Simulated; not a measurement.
# Two runs on HgTe

System: HgTe (F-43m, 2 atoms in the cell).
Method of run 1: Kohn-Sham DFT of a periodic cell, PBE with D3(BJ), unnamed-code PAW, no spin polarisation (unnamed code).

The structure derives from an entry of the Crystallography Open Database. Text and figures count atoms from 1; the logs count them from 0 in places.

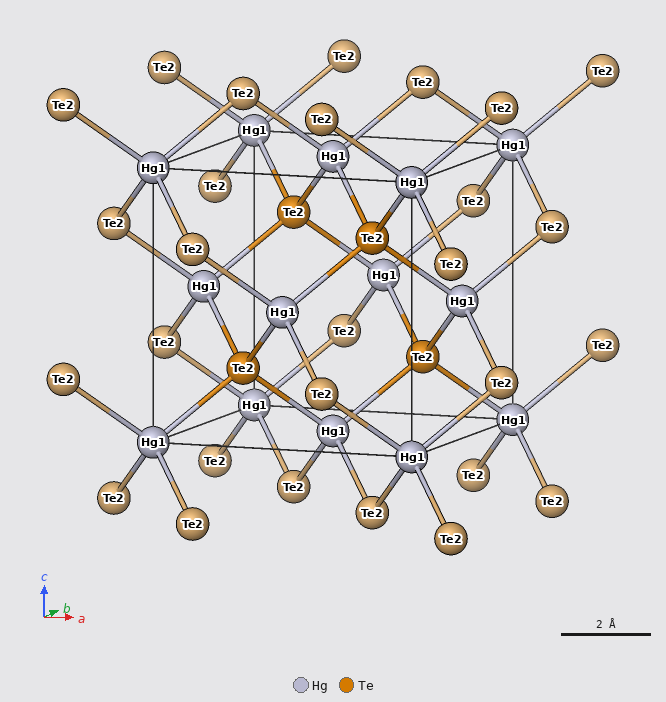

Fig. 1: The input geometry (ball-and-stick view of the cell 4 times as large as that of the calculation, set on its symmetry axes, seen slightly off an axis; neighbours outside the cell are drawn fainter; atoms are numbered from 1 in the order of the input). Near neighbours in the crystal (not all of them lie inside the picture): Hg has 4 Te at 2.73 Å; Te has 4 Hg at 2.73 Å.

## Input, run 1
```yaml
crystal:
  lattice:
    - [0.0, 3.1488795465, 3.1488795465]
    - [3.1488795465, 0.0, 3.1488795465]
    - [3.1488795465, 3.1488795465, 0.0]
  atoms:
    - { symbol: Hg, position: [0.0, 0.0, 0.0] }
    - { symbol: Te, position: [0.75, 0.75, 0.75] }
hamiltonian:
  xc: pbe
  pseudopotentials: { kind: paw }
  dispersion: d3bj
kpoints:
  mp_grid: { grid: [7, 7, 7] }
scf:
  occupations: { method: fermi_dirac, width: 0.05 }
output:
  forces: true
  stress: true
  eigenvalues: true
```

Launched with:
```bash
dft run input.yaml --threads 2 --pin off --max-ram 5120MiB --backend cpu --events-out ev --progress --plain --runs-dir out
```

Hardware: 2 threads of Arm Neoverse V1, 24 GiB of memory available, shared host.

## Output, shortened to warnings, some set-up lines, iterations and results (run 1)
```
Basis set: ecut = 420 eV, 1243 PW (Γ), exchange–correlation on 60×60×60 points (8 copies of the dense FFT grid, shifted against one another)
Symmetry: 24 space group operations
k-points: 20 of 343 (time reversal used)
Initial density: superposition of atomic densities (neutral atoms: chi_scale 0, normalization atom), corrected by the library's trained network
[...]
SCF iter   1: F=—  HF=-20794.282005 eV  |F-HF|=—  |Δ(HF+E_count)|=         —  Δρ=1.08e-3  dr2=1.39e-3  ethr=1.77e-3  ⟨swp⟩=6.0  Hψ=2096  notcnv=0
SCF iter   2: F=—  HF=-20794.281788 eV  |F-HF|=—  |Δ(HF+E_count)|=   2.16e-4  Δρ=5.08e-4  dr2=1.81e-4  ethr=3.87e-6  ⟨swp⟩=3.5  Hψ=1047  notcnv=0
SCF iter   3: F=—  HF=-20794.281855 eV  |F-HF|=—  |Δ(HF+E_count)|=   6.65e-5  Δρ=2.39e-4  dr2=3.23e-5  ethr=5.04e-7  ⟨swp⟩=2.4  Hψ=681  notcnv=0
SCF iter   4: F=—  HF=-20794.281886 eV  |F-HF|=—  |Δ(HF+E_count)|=   3.08e-5  Δρ=7.38e-5  dr2=2.17e-6  ethr=8.98e-8  ⟨swp⟩=2.0  Hψ=618  notcnv=0
SCF iter   5: F=-20794.281895 eV  HF=-20794.281895 eV  |F-HF|=2.80e-7  |Δ(HF+E_count)|=   8.84e-6  Δρ=1.23e-5  dr2=5.82e-8  ethr=6.02e-9  ⟨swp⟩=2.0  Hψ=621  notcnv=0
SCF iter   6: F=-20794.281895 eV  HF=-20794.281895 eV  |F-HF|=4.09e-9  |Δ(HF+E_count)|=   3.31e-7  Δρ=1.95e-6  dr2=1.92e-9  ethr=1.62e-10  ⟨swp⟩=3.8  Hψ=1926  notcnv=0
SCF 1 converged in 6 iterations: F = -20794.281895 eV  dr2 = 1.92e-9
SCF converged after 6 iterations
Free energy (F): -20794.281895 eV
Harris-Foulkes:  -20794.281895 eV  (|F-HF|=4.09e-9)
Internal energy: -20794.281262 eV  (E = F + TS)
E sigma→0 (E₀):  -20794.281578 eV
Entropy (-TS):   -0.000633 eV (-0.317 meV/atom)
Fermi energy:    10.104224 eV
--- Per-component energies (eV) ---
  E_band       = -735.995869
  E_kinetic    = 786.803513
  E_local      = -4632.816417  (includes V_loc(G=0)·N_el)
  E_nonlocal   = -238.173915
  E_hartree    = 2268.485076
  E_xc         = -345.976860
  E_vxc        = -368.201414  (∫ρ·V_xc dr)
  E_paw        = -14606.586636  (= ΣΔE_a)
  E_vpaw       = -820.576440  (= ΣTr[D̂ρ^β])
  E_aug_tail   = 0.000737  (compensation charges beyond the density's cutoff)
  E_ewald      = -4025.228181
  E_disp       = -0.788578  (pairwise vdW)
  E_smearing   = -0.000633  (= −TS)
  E_closure    = -0.000000  (closes the sum)
  Σ components = -20794.281895   (vs F -20794.281895, Δ=0.00e0)
--- Forces (eV/Å), atoms counted from 1 ---
  atom   1  Hg    -0.00000000     0.00000000     0.00000000
  atom   2  Te     0.00000000    -0.00000000     0.00000000
  max |Σ_I F_I| component: 6.48e-17 eV/Å
--- Stress (GPa, compression-positive) ---
        6.266467       0.000000      -0.000000
        0.000000       6.266467       0.000000
       -0.000000       0.000000       6.266467
  P = ⅓ Tr σ = 6.2665 GPa (62.665 kbar)
```

The input of run 2 differs as follows (lines with − go, lines with + come):
```diff
-  pseudopotentials: { kind: paw }
-  dispersion: d3bj
+  pseudopotentials: { kind: paw, source: jth }
```

What does this change do to the results?

The total energies belong to different models, so their difference says nothing on which is more stable or more accurate. The pressure goes from 6.27 to 8.97 GPa. The SCF takes 7 iterations against 6. The default cutoff goes from 420 to 870 eV with the change. The plane waves at Γ go from 1243 to 3695. The two runs start from different initial densities, which also moves the count.

## Output, shortened to warnings, some set-up lines, iterations and results (run 2)
```
Warning: [file] the checks of this Hg dataset prove no rule for summing its radial tables, as where they were carried onto another mesh than they were made on, and Gregory's rule is taken, under which a leading mesh point left out moves its sums only by what lay on the interval it spanned. That does not make them correct, and they differ from Quantum ESPRESSO's on this file; a re-export a …
Warning: [file] the checks of this Te dataset prove no rule for summing its radial tables, as where they were carried onto another mesh than they were made on, and Gregory's rule is taken, under which a leading mesh point left out moves its sums only by what lay on the interval it spanned. That does not make them correct, and they differ from Quantum ESPRESSO's on this file; a re-export a …
Basis set: ecut = 870 eV, 3695 PW (Γ), exchange–correlation on 90×90×90 points (8 copies of the dense FFT grid, shifted against one another)
Symmetry: 24 space group operations
k-points: 20 of 343 (time reversal used)
Initial density: superposition of atomic densities (chi_scale 0.1, normalization cell, long waves kept (reshape's long-wave potential 0.00 eV rms))
[...]
SCF iter   1: F=—  HF=-15885.710930 eV  |F-HF|=—  |Δ(HF+E_count)|=         —  Δρ=2.26e-2  dr2=4.69e-1  ethr=3.10e-3  ⟨swp⟩=11.2  Hψ=2775  notcnv=0
SCF iter   2: F=—  HF=-15885.580757 eV  |F-HF|=—  |Δ(HF+E_count)|=   1.30e-1  Δρ=9.40e-3  dr2=3.48e-2  ethr=2.60e-3  ⟨swp⟩=3.8  Hψ=696  notcnv=0
SCF iter   3: F=—  HF=-15885.568830 eV  |F-HF|=—  |Δ(HF+E_count)|=   1.19e-2  Δρ=4.78e-3  dr2=8.27e-3  ethr=1.94e-4  ⟨swp⟩=3.0  Hψ=696  notcnv=0
SCF iter   4: F=—  HF=-15885.568126 eV  |F-HF|=—  |Δ(HF+E_count)|=   7.03e-4  Δρ=1.01e-3  dr2=4.53e-4  ethr=4.59e-5  ⟨swp⟩=2.6  Hψ=432  notcnv=0
SCF iter   5: F=—  HF=-15885.568139 eV  |F-HF|=—  |Δ(HF+E_count)|=   1.32e-5  Δρ=1.83e-4  dr2=1.72e-5  ethr=2.51e-6  ⟨swp⟩=2.1  Hψ=367  notcnv=0
SCF iter   6: F=—  HF=-15885.568145 eV  |F-HF|=—  |Δ(HF+E_count)|=   5.45e-6  Δρ=7.91e-5  dr2=1.17e-6  ethr=9.55e-8  ⟨swp⟩=2.5  Hψ=480  notcnv=0
SCF iter   7: F=-15885.568145 eV  HF=-15885.568145 eV  |F-HF|=7.34e-8  |Δ(HF+E_count)|=   3.32e-7  Δρ=1.28e-5  dr2=9.80e-8  ethr=5.56e-10  ⟨swp⟩=11.3  Hψ=2095  notcnv=0
SCF 1 converged in 7 iterations: F = -15885.568145 eV  dr2 = 9.80e-8
SCF converged after 7 iterations
Free energy (F): -15885.568145 eV
Harris-Foulkes:  -15885.568145 eV  (|F-HF|=7.34e-8)
Internal energy: -15885.567511 eV  (E = F + TS)
E sigma→0 (E₀):  -15885.567828 eV
Entropy (-TS):   -0.000634 eV (-0.317 meV/atom)
Fermi energy:    7.524615 eV
--- Per-component energies (eV) ---
  E_band       = 19.379227
  E_kinetic    = 352.270796
  E_local      = -758.506024  (includes V_loc(G=0)·N_el)
  E_nonlocal   = 95.753746
  E_hartree    = 338.283971
  E_xc         = -200.048183
  E_vxc        = -190.758321  (∫ρ·V_xc dr)
  E_paw        = -14637.818395  (= ΣΔE_a)
  E_vpaw       = -155.939672  (= ΣTr[D̂ρ^β])
  E_aug_tail   = 0.000040  (compensation charges beyond the density's cutoff)
  E_ewald      = -1075.503461
  E_smearing   = -0.000634  (= −TS)
  E_closure    = -0.000000  (closes the sum)
  Σ components = -15885.568145   (vs F -15885.568145, Δ=0.00e0)
--- Forces (eV/Å), atoms counted from 1 ---
  atom   1  Hg    -0.00000000    -0.00000000    -0.00000000
  atom   2  Te    -0.00000000     0.00000000     0.00000000
  max |Σ_I F_I| component: 9.62e-16 eV/Å
--- Stress (GPa, compression-positive) ---
        8.971051       0.000000       0.000000
        0.000000       8.971051      -0.000000
        0.000000      -0.000000       8.971051
  P = ⅓ Tr σ = 8.9711 GPa (89.711 kbar)
```

## The two runs side by side

```tsv
quantity	run 1	run 2
outcome	converged	converged
free energy per atom (eV)	−10397.1409	−7942.7841
gap on the mesh (eV)	0.00	0.00
pressure (GPa)	6.27	8.97
largest force (eV/Å)	0.000	0.000
SCF iterations	6	7
irreducible k-points	20	20
plane waves at Γ	1243	3695
wall time (shared host)	1.5 s	2.6 s
```

For both runs: Spin–orbit coupling is left out, which matters for Hg. For run 1: The cell is under a pressure of 6.3 GPa at this level, so it is not at its volume of zero pressure. For run 2: The cell is under a pressure of 9.0 GPa at this level, so it is not at its volume of zero pressure.
